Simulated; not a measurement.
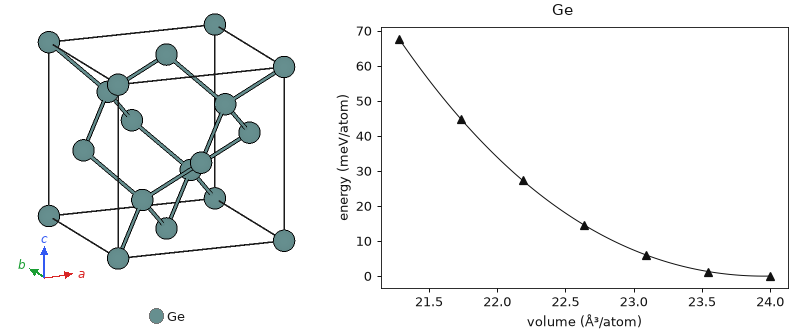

The picture above shows the energy against volume for Ge, space group Fd-3m (No. 227). The conventional cell is drawn beside the plot.

Cell as given: a = 4.001 Å, b = 4.001 Å, c = 4.001 Å, α = 60.00°, β = 60.00°, γ = 60.00°; 2 atoms.

Calculation: plane-wave DFT, no spin polarisation; energies at scaled volumes of the given cell, shape and fractions fixed, counted from the fit's minimum, third-order Birch-Murnaghan fit. Level: PBE.

```csv
setting,value
k mesh,8×8×8
occupations,Fermi–Dirac
smearing width,0.05 eV
potentials,SPMS NC
wave cutoff,680.3 eV
density cutoff,2721 eV
```

Tabulate the plotted points.

```tsv
volume (Å³/atom)	energy (meV/atom)
21.28	67.72
21.73	44.82
22.19	27.32
22.64	14.59
23.09	6.02
23.54	1.29
24.00	0.03
```

Note: the fit and the printed pressures may not fully agree, or the minimum may lie near the end of the range.

Cost: the PBE equation of state behind this (2 atoms in its input) took 15 s of wall time on 2 threads of Arm Neoverse V1. The host was shared, and the program was a development build.
